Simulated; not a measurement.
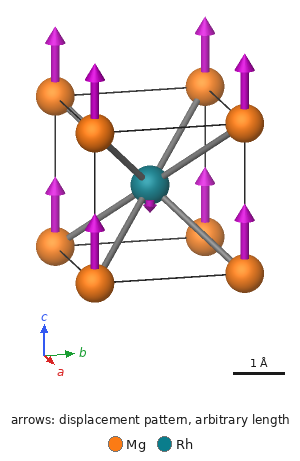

One vibrational mode of crystalline MgRh at the zone centre. The purple arrows are the displacements of the atoms (eigenvector over the root of the mass), of arbitrary overall length and sign. A ball-and-stick model of the cell of the calculation, seen slightly off an axis.

Method: DFT PBEsol, scalar-relativistic, plane waves, PAW.

Input file:
```yaml
crystal:
  lattice:
    - [3.0853809562, 0.0, 0.0]
    - [0.0, 3.0853809562, 0.0]
    - [0.0, 0.0, 3.0853809562]
  atoms:
    - { symbol: Mg, position: [0.0, 0.0, 0.0] }
    - { symbol: Rh, position: [0.5, 0.5, 0.5] }
basis:
  ecutwfc: 420
kpoints:
  mp_grid: { grid: [14, 14, 14] }
hamiltonian:
  xc: pbesol
scf:
  occupations: { method: fermi_dirac, width: 0.15 }
output:
  eigenvalues: true
phonons:
  method: dfpt
  eigenvectors: true
```

Launched with:
```bash
dft run input.yaml --threads 1 --pin off --max-ram 3072MiB --backend cpu --events-out ev --progress --plain --runs-dir out
```

The frequencies depend somewhat on the k-mesh and the smearing.

Q: Describe the mode and give its frequency.

A: This is the T₁u mode (triply degenerate; one member of the set is drawn) at 286 cm⁻¹, the only optical level, infrared-active by symmetry. The Mg sublattice moves against the Rh sublattice, along c; the kinetic energy is shared as Mg 81 %, Rh 19 %. In this calculation the crystal has no gap, so free carriers would screen its infrared response.

Run time: a run of the PBEsol phonon calculation behind this took 40 s of wall time on one thread of Arm Neoverse V1, with a peak memory of 0.65 GiB. The host was shared, so the time is rough. The program was a development build.
